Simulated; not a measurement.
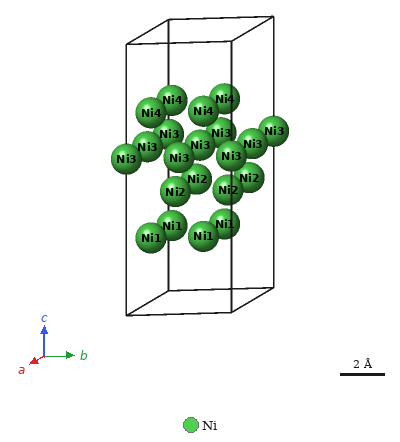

The structure as given in the input (spheres-only view of the 2 × 2 repeat of the cell, with the vacuum cut short, seen slightly off an axis; atoms are numbered from 1 in the order of the input). An atom can appear more than once, as a periodic image.

**Run report: Ni, geometry relaxation (part 1 of 2)**

The run: geometry relaxation of Ni (slab, 4 atoms in the cell). Method and program: DFT PBEsol, scalar-relativistic, plane waves, PAW, spin-polarised.

The structure derives from an entry of the Crystallography Open Database. The input holds or restrains some coordinates. It belongs to a series of runs on one base structure; here: clean slab, lower half held. Figures and captions count atoms from 1; the log counts them from 0 in places.

Log
```
Engine: dft, aarch64-unknown-linux-gnu
Pseudopotentials: kind: paw
Pseudopotential: Ni, paw, valence charge 18, recommended cutoff 420 eV (normal), Ni.paw
Functional definition: PBEsol
  exchange = pbesol_x
  correlation = pbesol_c
Crystal: 4 atoms, lattice volume = 119.437 Å³
Basis set: ecut = 420 eV, 2255 PW (Γ), exchange–correlation on 36×36×320 points (8 copies of the dense FFT grid, shifted against one another)
Bands: 45, of which v1, the nominal top of the filled ones, is band 36 counted from 1 (35 counted from 0)
Symmetry: 6 space group operations
k-points: 19 of 144 (time reversal used)
Non-local potential: Ni, projectors of the file, l = 0: 3, l = 1: 2, l = 2: 3, l = 3: 1
PAW form: soft (Blöchl's): semilocal exchange-correlation on the pseudo side does not see the compensation charge
PAW frozen core: Ni, regenerated for the run's functional, and the local potential with it (the file was generated under x = pbe(κ = 0.804, μ = 0.2195149727645171), c = pbe(β = 0.06672455060314922))
PAW one-centre angular grid: Ni, 590 points (default); XC on 64 Gauss nodes
Initial density: superposition of atomic densities (neutral atoms: chi_scale 0, normalization atom)
Starting moments: Σ|m| = 2.92 μB on 4 of 4 sites
Initial wavefunctions: pseudopotential atomic-orbital guess
Functional: x = pbesol(κ = 0.804, μ = 0.12345679012345678), c = pbesol(β = 0.046)
SCF iter   1: F=—  HF=-23215.103329 eV  |F-HF|=—  |Δ(HF+E_count)|=         —  Δρ=4.16e-2 (↑1.22e-2 ↓4.16e-2)  dr2=3.40e0  dr2_m=3.34e-1  M=3.147 μB ∫|m|=3.305 μB  β_m=1.00  ethr=3.10e-3  p=-0.000 e·Å  D=-5.65e-14 V/Å  ΔV_dip=0.00 eV  dr2_dipole=9.09e-8  V_vac-E_F(+/−)=7.33/7.33 eV  ⟨swp⟩=11.0  Hψ=9055  notcnv=0  defer=17
Mixer restart at iter 1: flushing history
efield: sawtooth ramp at fractional position 0.9800 (placed from the atoms, in the widest stretch of the axis that holds none; the zero of the levels goes with the place), width 0.0400; the density the first Hamiltonian is built on has a dipole p = -0.000 e·Å; the dipole correction subtracts the counter field D = -5.65e-14 V/Å, which shifts the + side's vacuum level by +0.00 eV against the − side's; the planar-averaged density in the ramp window peaks in size at 1.3e-5 e/Å³
preconditioner: auto → LDOS  [metal: Δε(μ)=0.024 eV  Ē_g=7.512 eV  σ=0.100 eV  W_gap=0.13  n_scr=18 (ndim 8)  ℏωp=21.5 eV  f_vac=0.591  D(μ)=7.41/eV (n_scr^D=90)]
spin=Collinear: LDOS preconditioning applied to the charge; magnetization (m = ρ↑ − ρ↓) channel mixes plain (no charge-response kernel on spin).
SCF iter   2: F=—  HF=-23214.992789 eV  |F-HF|=—  |Δ(HF+E_count)|=   1.11e-1  Δρ=1.32e-2 (↑1.32e-2 ↓1.06e-2)  dr2=4.45e-1  dr2_m=5.03e-3  M=3.081 μB ∫|m|=3.366 μB  β_m=0.30  ethr=3.10e-3  p=0.000 e·Å  D=6.19e-6 V/Å  ΔV_dip=-0.00 eV  dr2_dipole=2.92e-11  V_vac-E_F(+/−)=6.54/6.54 eV  ⟨swp⟩=2.4  Hψ=2977  notcnv=0  defer=98
density mixer auto → msr1: a metal under ldos (density of states about μ 3.71 of a free-electron gas's, 18 screened modes)
SCF iter   3: F=—  HF=-23216.345585 eV  |F-HF|=—  |Δ(HF+E_count)|=    1.35e0  Δρ=5.83e-3 (↑5.83e-3 ↓5.39e-3)  dr2=1.05e-1  dr2_m=3.86e-3  M=3.054 μB ∫|m|=3.353 μB  β_m=0.47  ethr=6.18e-4  p=-0.000 e·Å  D=-1.39e-6 V/Å  ΔV_dip=0.00 eV  dr2_dipole=5.25e-9  V_vac-E_F(+/−)=6.11/6.11 eV  ⟨swp⟩=2.8  Hψ=2911  notcnv=0  defer=98
SCF iter   4: F=—  HF=-23217.947739 eV  |F-HF|=—  |Δ(HF+E_count)|=         —  Δρ=8.36e-3 (↑2.78e-3 ↓8.36e-3)  dr2=8.26e-2  dr2_m=1.40e-2  M=2.854 μB ∫|m|=3.226 μB  β_m=0.47  ethr=1.46e-4  p=-0.000 e·Å  D=-3.76e-6 V/Å  ΔV_dip=0.00 eV  dr2_dipole=3.96e-9  V_vac-E_F(+/−)=5.58/5.58 eV  ⟨swp⟩=3.2  Hψ=3671  notcnv=0  defer=99
SCF iter   5: F=—  HF=-23218.230040 eV  |F-HF|=—  |Δ(HF+E_count)|=   2.82e-1  Δρ=6.60e-3 (↑2.31e-3 ↓6.60e-3)  dr2=4.76e-2  dr2_m=9.93e-3  M=2.765 μB ∫|m|=3.138 μB  β_m=0.63  ethr=1.15e-4  p=-0.000 e·Å  D=-1.46e-6 V/Å  ΔV_dip=0.00 eV  dr2_dipole=6.08e-10  V_vac-E_F(+/−)=5.49/5.49 eV  ⟨swp⟩=2.1  Hψ=2670  notcnv=0  defer=100
SCF iter   6: F=—  HF=-23218.382612 eV  |F-HF|=—  |Δ(HF+E_count)|=   1.53e-1  Δρ=2.29e-3 (↑1.29e-3 ↓2.29e-3)  dr2=7.01e-3  dr2_m=1.65e-3  M=2.668 μB ∫|m|=3.042 μB  β_m=0.80  ethr=6.61e-5  p=-0.000 e·Å  D=-3.32e-7 V/Å  ΔV_dip=0.00 eV  dr2_dipole=1.91e-10  V_vac-E_F(+/−)=5.37/5.37 eV  ⟨swp⟩=2.1  Hψ=2797  notcnv=0  defer=104
SCF iter   7: F=—  HF=-23218.391008 eV  |F-HF|=—  |Δ(HF+E_count)|=   8.40e-3  Δρ=2.06e-3 (↑6.63e-4 ↓2.06e-3)  dr2=4.51e-3  dr2_m=7.02e-4  M=2.632 μB ∫|m|=3.010 μB  β_m=0.79  ethr=9.74e-6  p=-0.000 e·Å  D=-4.47e-6 V/Å  ΔV_dip=0.00 eV  dr2_dipole=1.45e-10  V_vac-E_F(+/−)=5.25/5.25 eV  ⟨swp⟩=3.3  Hψ=4027  notcnv=0  defer=106
SCF iter   8: F=—  HF=-23218.392614 eV  |F-HF|=—  |Δ(HF+E_count)|=   1.61e-3  Δρ=5.65e-4 (↑3.51e-4 ↓5.65e-4)  dr2=8.17e-4  dr2_m=2.95e-5  M=2.636 μB ∫|m|=3.017 μB  β_m=0.65  ethr=6.27e-6  p=0.000 e·Å  D=4.62e-6 V/Å  ΔV_dip=-0.00 eV  dr2_dipole=1.47e-13  V_vac-E_F(+/−)=5.27/5.27 eV  ⟨swp⟩=2.1  Hψ=2732  notcnv=0  defer=106
SCF iter   9: F=—  HF=-23218.392605 eV  |F-HF|=—  |Δ(HF+E_count)|=   8.75e-6  Δρ=1.95e-4 (↑5.36e-5 ↓1.95e-4)  dr2=7.80e-5  dr2_m=7.84e-6  M=2.640 μB ∫|m|=3.021 μB  β_m=0.64  ethr=1.13e-6  p=-0.000 e·Å  D=-1.72e-6 V/Å  ΔV_dip=0.00 eV  dr2_dipole=1.33e-11  V_vac-E_F(+/−)=5.26/5.26 eV  ⟨swp⟩=2.0  Hψ=2336  notcnv=0  defer=106
SCF iter  10: F=—  HF=-23218.392609 eV  |F-HF|=—  |Δ(HF+E_count)|=   4.00e-6  Δρ=3.58e-5 (↑3.58e-5 ↓3.09e-5)  dr2=5.10e-6  dr2_m=5.92e-7  M=2.641 μB ∫|m|=3.023 μB  β_m=0.80  ethr=1.08e-7  p=0.000 e·Å  D=1.57e-6 V/Å  ΔV_dip=-0.00 eV  dr2_dipole=1.57e-8  V_vac-E_F(+/−)=5.25/5.25 eV  ⟨swp⟩=2.2  Hψ=2795  notcnv=0  defer=106
SCF iter  11: F=-23218.392609 eV  HF=-23218.392619 eV  |F-HF|=9.74e-6  |Δ(HF+E_count)|=   9.93e-6  Δρ=6.19e-5 (↑1.68e-5 ↓6.19e-5)  dr2=1.02e-5  dr2_m=1.05e-6  M=2.641 μB ∫|m|=3.024 μB  ethr=7.09e-9  p=-0.000 e·Å  D=-3.59e-6 V/Å  ΔV_dip=0.00 eV  dr2_dipole=2.76e-7  V_vac-E_F(+/−)=5.25/5.25 eV  ⟨swp⟩=18.4  Hψ=17421  notcnv=0
SCF 1 converged in 11 iterations: F = -23218.392609 eV  dr2 = 1.02e-5
  greatest PAW one-centre occupation: 1.001 electrons in one spin orbital (limit 2), on the Ni atom at site 0 (counted from 0), in its partial waves of l = 1
relax step   1: F+E_penalty+E_count = -23218.39260931 eV  Δ(F+E_penalty+E_count) = +0.000e0 eV  max|allowed force component| = 1.647e-1 eV/Å  Δτ_max = 0.0000 Å  (11 SCF iters, dr2 threshold 2.25e-5 eV, accepted)
Initial density: handed on by an earlier stage of this run
Starting moments: Σ|m| = 2.92 μB on 4 of 4 sites; this step starts from the density that it was given
Initial wavefunctions: those handed on with the density
iter 1 solved again at ethr=5.11e-6 eV; its pass at ethr=3.10e-3 eV (dr2=3.68e-3 eV) is discarded
SCF iter   1: F=—  HF=-23218.394496 eV  |F-HF|=—  |Δ(HF+E_count)|=         —  Δρ=9.41e-4 (↑4.75e-4 ↓9.41e-4)  dr2=2.88e-3  dr2_m=2.06e-4  M=2.643 μB ∫|m|=3.025 μB  β_m=1.00  ethr=5.11e-6  p=-0.000 e·Å  D=-4.95e-6 V/Å  ΔV_dip=0.00 eV  dr2_dipole=8.30e-4  V_vac-E_F(+/−)=5.24/5.24 eV  ⟨swp⟩=2.1  Hψ=5167  notcnv=0  defer=111
efield: sawtooth ramp at fractional position 0.9800 (handed on by an earlier solve), width 0.0400; the density the first Hamiltonian is built on has a dipole p = -0.000 e·Å; the dipole correction subtracts the counter field D = -4.95e-6 V/Å, which shifts the + side's vacuum level by +0.00 eV against the − side's; the planar-averaged density in the ramp window peaks in size at 4.9e-6 e/Å³
preconditioner: auto → LDOS  [metal: Δε(μ)=0.005 eV  Ē_g=7.467 eV  σ=0.100 eV  W_gap=0.03  n_scr=10 (ndim 8)  ℏωp=21.5 eV  f_vac=0.605  D(μ)=8.02/eV (n_scr^D=102)]
spin=Collinear: LDOS preconditioning applied to the charge; magnetization (m = ρ↑ − ρ↓) channel mixes plain (no charge-response kernel on spin).
SCF iter   2: F=—  HF=-23218.394258 eV  |F-HF|=—  |Δ(HF+E_count)|=   2.39e-4  Δρ=3.72e-4 (↑3.72e-4 ↓3.52e-4)  dr2=7.03e-4  dr2_m=2.39e-6  M=2.643 μB ∫|m|=3.025 μB  β_m=0.33  ethr=4.00e-6  p=0.000 e·Å  D=4.70e-4 V/Å  ΔV_dip=-0.01 eV  dr2_dipole=2.69e-4  V_vac-E_F(+/−)=5.23/5.24 eV  ⟨swp⟩=1.5  Hψ=1842  notcnv=0  defer=111
density mixer auto → msr1: a metal under ldos (density of states about μ 3.53 of a free-electron gas's, 18 screened modes)
SCF iter   3: F=—  HF=-23218.394252 eV  |F-HF|=—  |Δ(HF+E_count)|=   5.96e-6  Δρ=3.18e-4 (↑3.18e-4 ↓1.74e-4)  dr2=1.29e-4  dr2_m=2.83e-5  M=2.643 μB ∫|m|=3.025 μB  β_m=0.43  ethr=9.76e-7  p=0.000 e·Å  D=6.58e-4 V/Å  ΔV_dip=-0.02 eV  dr2_dipole=2.89e-5  V_vac-E_F(+/−)=5.23/5.25 eV  ⟨swp⟩=1.9  Hψ=2119  notcnv=0  defer=111
SCF iter   4: F=—  HF=-23218.394282 eV  |F-HF|=—  |Δ(HF+E_count)|=   3.03e-5  Δρ=1.43e-4 (↑1.43e-4 ↓1.41e-4)  dr2=1.72e-5  dr2_m=1.40e-5  M=2.642 μB ∫|m|=3.024 μB  β_m=0.47  ethr=1.80e-7  p=0.000 e·Å  D=5.11e-4 V/Å  ΔV_dip=-0.01 eV  dr2_dipole=1.97e-7  V_vac-E_F(+/−)=5.24/5.25 eV  ⟨swp⟩=1.8  Hψ=2126  notcnv=0  defer=111
SCF iter   5: F=—  HF=-23218.394295 eV  |F-HF|=—  |Δ(HF+E_count)|=   1.27e-5  Δρ=5.03e-5 (↑4.10e-5 ↓5.03e-5)  dr2=2.79e-6  dr2_m=1.71e-6  M=2.642 μB ∫|m|=3.024 μB  β_m=0.58  ethr=2.39e-8  p=0.000 e·Å  D=3.61e-4 V/Å  ΔV_dip=-0.01 eV  dr2_dipole=4.09e-8  V_vac-E_F(+/−)=5.24/5.25 eV  ⟨swp⟩=2.4  Hψ=3129  notcnv=0  defer=111
SCF iter   6: F=—  HF=-23218.394298 eV  |F-HF|=—  |Δ(HF+E_count)|=   3.46e-6  Δρ=2.79e-5 (↑2.57e-5 ↓2.79e-5)  dr2=1.28e-6  dr2_m=5.73e-7  M=2.641 μB ∫|m|=3.023 μB  β_m=0.73  ethr=3.88e-9  p=0.000 e·Å  D=2.59e-4 V/Å  ΔV_dip=-0.01 eV  dr2_dipole=7.64e-8  V_vac-E_F(+/−)=5.24/5.25 eV  ⟨swp⟩=2.1  Hψ=2426  notcnv=0  defer=111
SCF iter   7: F=—  HF=-23218.394300 eV  |F-HF|=—  |Δ(HF+E_count)|=   1.99e-6  Δρ=3.05e-5 (↑3.05e-5 ↓2.96e-5)  dr2=2.68e-6  dr2_m=1.20e-7  M=2.641 μB ∫|m|=3.023 μB  β_m=0.56  ethr=1.77e-9  p=0.000 e·Å  D=1.88e-4 V/Å  ΔV_dip=-0.00 eV  dr2_dipole=1.57e-7  V_vac-E_F(+/−)=5.25/5.25 eV  ⟨swp⟩=2.6  Hψ=3182  notcnv=0  defer=111
SCF iter   8: F=—  HF=-23218.394299 eV  |F-HF|=—  |Δ(HF+E_count)|=   7.34e-7  Δρ=9.61e-6 (↑5.60e-6 ↓9.61e-6)  dr2=5.40e-8  dr2_m=5.23e-8  M=2.641 μB ∫|m|=3.023 μB  β_m=0.69  ethr=1.77e-9  p=0.000 e·Å  D=1.78e-4 V/Å  ΔV_dip=-0.00 eV  dr2_dipole=1.24e-8  V_vac-E_F(+/−)=5.25/5.25 eV  ⟨swp⟩=3.2  Hψ=3696  notcnv=0  defer=111
SCF iter   9: F=—  HF=-23218.394299 eV  |F-HF|=—  |Δ(HF+E_count)|=   7.52e-8  Δρ=2.72e-5 (↑5.93e-6 ↓2.72e-5)  dr2=3.38e-6  dr2_m=1.32e-7  M=2.641 μB ∫|m|=3.023 μB  β_m=0.66  ethr=7.50e-11  p=0.000 e·Å  D=1.71e-4 V/Å  ΔV_dip=-0.00 eV  dr2_dipole=8.23e-7  V_vac-E_F(+/−)=5.25/5.25 eV  ⟨swp⟩=2.4  Hψ=2932  notcnv=0  defer=111
SCF iter  10: F=-23218.394298 eV  HF=-23218.394299 eV  |F-HF|=1.26e-6  |Δ(HF+E_count)|=   1.72e-8  Δρ=1.49e-5 (↑2.76e-6 ↓1.49e-5)  dr2=1.03e-6  dr2_m=4.15e-8  M=2.641 μB ∫|m|=3.022 μB  ethr=7.50e-11  p=0.000 e·Å  D=1.73e-4 V/Å  ΔV_dip=-0.00 eV  dr2_dipole=2.60e-7  V_vac-E_F(+/−)=5.25/5.25 eV  ⟨swp⟩=15.2  Hψ=14080  notcnv=0
SCF 2 converged in 10 iterations: F = -23218.394298 eV  dr2 = 1.03e-6
  greatest PAW one-centre occupation: 1.001 electrons in one spin orbital (limit 2), on the Ni atom at site 3 (counted from 0), in its partial waves of l = 1
relax step   2: F+E_penalty+E_count = -23218.39429815 eV  Δ(F+E_penalty+E_count) = -1.689e-3 eV  max|allowed force component| = 9.976e-2 eV/Å  Δτ_max = 0.0152 Å  (10 SCF iters, dr2 threshold 1.69e-6 eV, accepted)
SCF iter   1: F=—  HF=-23218.395804 eV  |F-HF|=—  |Δ(HF+E_count)|=         —  Δρ=1.43e-3 (↑6.96e-4 ↓1.43e-3)  dr2=7.36e-3  dr2_m=5.11e-4  M=2.645 μB ∫|m|=3.026 μB  β_m=1.00  ethr=8.51e-5  p=0.000 e·Å  D=1.71e-4 V/Å  ΔV_dip=-0.00 eV  dr2_dipole=2.35e-3  V_vac-E_F(+/−)=5.23/5.24 eV  ⟨swp⟩=3.8  Hψ=3695  notcnv=0  defer=111
efield: sawtooth ramp at fractional position 0.9800 (handed on by an earlier solve), width 0.0400; the density the first Hamiltonian is built on has a dipole p = 0.000 e·Å; the dipole correction subtracts the counter field D = 1.71e-4 V/Å, which shifts the + side's vacuum level by -0.00 eV against the − side's; the planar-averaged density in the ramp window peaks in size at 5.7e-6 e/Å³
preconditioner: auto → LDOS  [metal: Δε(μ)=0.005 eV  Ē_g=7.469 eV  σ=0.100 eV  W_gap=0.03  n_scr=10 (ndim 8)  ℏωp=21.5 eV  f_vac=0.605  D(μ)=7.96/eV (n_scr^D=102)]
spin=Collinear: LDOS preconditioning applied to the charge; magnetization (m = ρ↑ − ρ↓) channel mixes plain (no charge-response kernel on spin).
SCF iter   2: F=—  HF=-23218.395115 eV  |F-HF|=—  |Δ(HF+E_count)|=   6.89e-4  Δρ=5.67e-4 (↑5.67e-4 ↓5.05e-4)  dr2=1.27e-3  dr2_m=1.45e-5  M=2.644 μB ∫|m|=3.025 μB  β_m=0.32  ethr=1.02e-5  p=0.001 e·Å  D=9.99e-4 V/Å  ΔV_dip=-0.02 eV  dr2_dipole=4.53e-4  V_vac-E_F(+/−)=5.22/5.24 eV  ⟨swp⟩=2.0  Hψ=2397  notcnv=0  defer=111
density mixer auto → msr1: a metal under ldos (density of states about μ 3.52 of a free-electron gas's, 18 screened modes)
SCF iter   3: F=—  HF=-23218.395097 eV  |F-HF|=—  |Δ(HF+E_count)|=   1.78e-5  Δρ=4.77e-4 (↑4.77e-4 ↓2.76e-4)  dr2=3.39e-4  dr2_m=6.27e-5  M=2.644 μB ∫|m|=3.025 μB  β_m=0.41  ethr=1.77e-6  p=0.001 e·Å  D=1.17e-3 V/Å  ΔV_dip=-0.03 eV  dr2_dipole=8.32e-5  V_vac-E_F(+/−)=5.22/5.24 eV  ⟨swp⟩=1.9  Hψ=2152  notcnv=0  defer=111
SCF iter   4: F=—  HF=-23218.395172 eV  |F-HF|=—  |Δ(HF+E_count)|=   7.49e-5  Δρ=2.44e-4 (↑2.44e-4 ↓2.42e-4)  dr2=5.24e-5  dr2_m=4.49e-5  M=2.643 μB ∫|m|=3.024 μB  β_m=0.46  ethr=4.71e-7  p=0.001 e·Å  D=1.01e-3 V/Å  ΔV_dip=-0.02 eV  dr2_dipole=1.15e-6  V_vac-E_F(+/−)=5.22/5.24 eV  ⟨swp⟩=1.7  Hψ=1994  notcnv=0  defer=111
SCF iter   5: F=—  HF=-23218.395204 eV  |F-HF|=—  |Δ(HF+E_count)|=   3.18e-5  Δρ=9.79e-5 (↑5.78e-5 ↓9.79e-5)  dr2=1.06e-5  dr2_m=5.30e-6  M=2.642 μB ∫|m|=3.023 μB  β_m=0.53  ethr=7.28e-8  p=0.001 e·Å  D=7.68e-4 V/Å  ΔV_dip=-0.02 eV  dr2_dipole=7.64e-7  V_vac-E_F(+/−)=5.23/5.25 eV  ⟨swp⟩=2.1  Hψ=2846  notcnv=0  defer=111
SCF iter   6: F=—  HF=-23218.395211 eV  |F-HF|=—  |Δ(HF+E_count)|=   7.32e-6  Δρ=5.24e-5 (↑5.24e-5 ↓4.77e-5)  dr2=4.21e-6  dr2_m=1.75e-6  M=2.641 μB ∫|m|=3.022 μB  β_m=0.60  ethr=1.48e-8  p=0.000 e·Å  D=6.06e-4 V/Å  ΔV_dip=-0.01 eV  dr2_dipole=2.21e-7  V_vac-E_F(+/−)=5.23/5.25 eV  ⟨swp⟩=2.4  Hψ=2962  notcnv=0  defer=111
SCF iter   7: F=—  HF=-23218.395215 eV  |F-HF|=—  |Δ(HF+E_count)|=   3.90e-6  Δρ=4.13e-5 (↑4.13e-5 ↓3.26e-5)  dr2=4.33e-6  dr2_m=4.20e-7  M=2.640 μB ∫|m|=3.021 μB  β_m=0.52  ethr=5.85e-9  p=0.000 e·Å  D=4.64e-4 V/Å  ΔV_dip=-0.01 eV  dr2_dipole=7.12e-7  V_vac-E_F(+/−)=5.24/5.25 eV  ⟨swp⟩=2.7  Hψ=3352  notcnv=0  defer=111
SCF iter   8: F=—  HF=-23218.395214 eV  |F-HF|=—  |Δ(HF+E_count)|=   3.92e-7  Δρ=1.58e-5 (↑1.20e-5 ↓1.58e-5)  dr2=9.43e-8  dr2_m=1.48e-7  M=2.640 μB ∫|m|=3.021 μB  β_m=0.64  ethr=5.85e-9  p=0.000 e·Å  D=4.34e-4 V/Å  ΔV_dip=-0.01 eV  dr2_dipole=1.87e-9  V_vac-E_F(+/−)=5.24/5.25 eV  ⟨swp⟩=2.0  Hψ=2456  notcnv=0  defer=111
SCF iter   9: F=—  HF=-23218.395214 eV  |F-HF|=—  |Δ(HF+E_count)|=   1.19e-7  Δρ=8.32e-6 (↑3.08e-6 ↓8.32e-6)  dr2=6.84e-8  dr2_m=2.09e-8  M=2.640 μB ∫|m|=3.021 μB  β_m=0.70  ethr=1.31e-10  p=0.000 e·Å  D=4.28e-4 V/Å  ΔV_dip=-0.01 eV  dr2_dipole=1.56e-9  V_vac-E_F(+/−)=5.24/5.25 eV  ⟨swp⟩=3.1  Hψ=3404  notcnv=0  defer=111
SCF iter  10: F=—  HF=-23218.395214 eV  |F-HF|=—  |Δ(HF+E_count)|=   2.78e-8  Δρ=3.11e-6 (↑3.11e-6 ↓1.63e-6)  dr2=2.76e-8  dr2_m=1.58e-9  M=2.640 μB ∫|m|=3.021 μB  β_m=0.60  ethr=9.51e-11  p=0.000 e·Å  D=4.34e-4 V/Å  ΔV_dip=-0.01 eV  dr2_dipole=1.29e-10  V_vac-E_F(+/−)=5.24/5.25 eV  ⟨swp⟩=2.3  Hψ=2737  notcnv=0  defer=111
SCF iter  11: F=—  HF=-23218.395214 eV  |F-HF|=—  |Δ(HF+E_count)|=  5.09e-11  Δρ=8.97e-6 (↑1.21e-6 ↓8.97e-6)  dr2=3.99e-7  dr2_m=1.76e-8  M=2.640 μB ∫|m|=3.021 μB  β_m=0.61  ethr=3.84e-11  p=0.000 e·Å  D=4.37e-4 V/Å  ΔV_dip=-0.01 eV  dr2_dipole=1.15e-7  V_vac-E_F(+/−)=5.24/5.25 eV  ⟨swp⟩=2.1  Hψ=2529  notcnv=0  defer=111
SCF iter  12: F=-23218.395214 eV  HF=-23218.395214 eV  |F-HF|=1.53e-8  |Δ(HF+E_count)|=   2.97e-9  Δρ=3.19e-6 (↑4.04e-7 ↓3.19e-6)  dr2=1.91e-8  dr2_m=2.85e-9  M=2.640 μB ∫|m|=3.021 μB  ethr=3.84e-11  p=0.000 e·Å  D=4.38e-4 V/Å  ΔV_dip=-0.01 eV  dr2_dipole=1.15e-9  V_vac-E_F(+/−)=5.24/5.25 eV  ⟨swp⟩=15.5  Hψ=13581  notcnv=0
SCF 3 converged in 12 iterations: F = -23218.395214 eV  dr2 = 1.91e-8
relax step   3: F+E_penalty+E_count = -23218.39521448 eV  Δ(F+E_penalty+E_count) = -9.163e-4 eV  max|allowed force component| = 3.150e-3 eV/Å  Δτ_max = 0.0224 Å  (12 SCF iters, accepted)
```

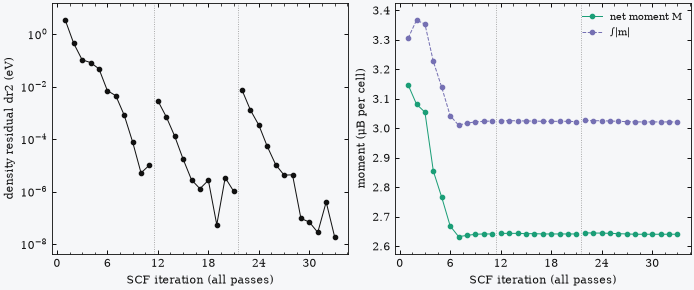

Convergence of the self-consistent field: density residual dr2 and magnetic moment against the SCF iteration. The dotted lines part the SCF passes of the relaxation: geometry steps, rejected trials and re-solves on a re-selected basis. The passes take 11, 10 and 12 iterations. The net moment goes from 3.1 to 2.6 μB per cell.

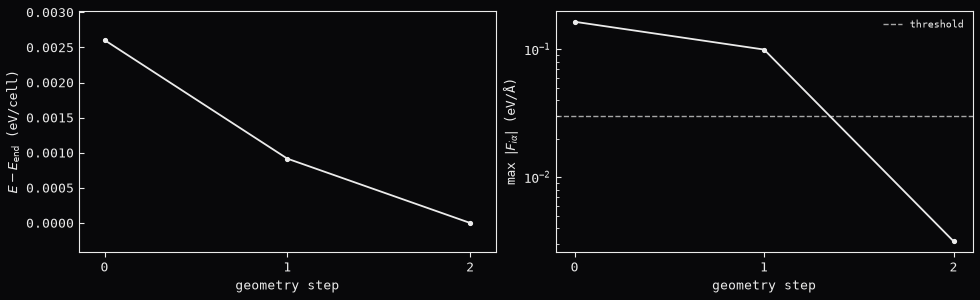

Progress of the restrained relaxation, step by step (the first geometry is step 0 here and step 1 in the log).

A run of the PBEsol relaxation behind this (4 atoms in its input) took 22 s of wall time on 2 threads of Intel Xeon 6975P-C (Granite Rapids), with a peak memory of 0.53 GiB. Launch command: `dft run input.yaml --threads 2 --pin off --max-ram 5120MiB --backend cpu --events-out ev --progress --plain --runs-dir out`. The host was shared, and the program was a development build.
